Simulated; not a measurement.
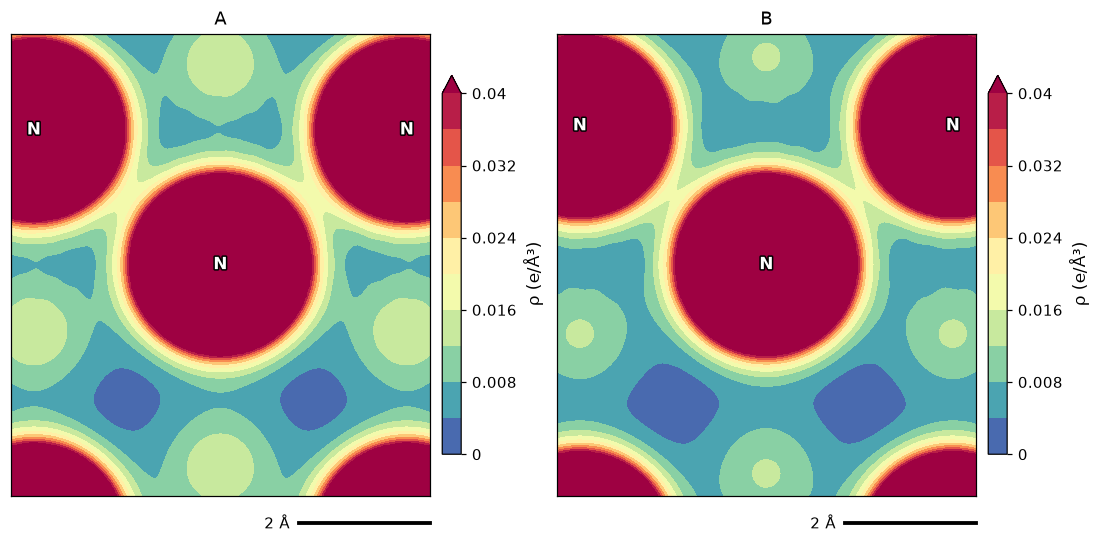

N. The valence charge density (pseudo) of two cells that differ in size and shape, on the (110) plane of each (indices in the axes of the calculation cell), at one length scale and on one colour scale: B has 33.6 Å³ an atom and A 31.6.

Space group P6₃/mmc; spin-polarised.

All numbers below come from DFT LDA, scalar-relativistic, plane waves, PAW.

Core electrons are frozen (PAW), and the valence fields are smoothed inside the atomic spheres.

What does the compression do to the bonding and the properties?

Answer. From the larger cell to the smaller, the shortest N–N contact goes from 3.56 to 3.52 Å, and the density at its midpoint from 0.02 to 0.02 e/Å³; the pressure goes from −0.3 to −0.3 GPa; the Kohn–Sham gap goes from 2.2 eV to 2.1 eV.

Timing: of two timed runs behind this (LDA single point; inputs of 2 atoms), the shorter took 6.2 s of wall time and the longer 6.8 s, on one thread of Arm Neoverse V1. The hosts were shared, so the times are rough. The program was a development build.
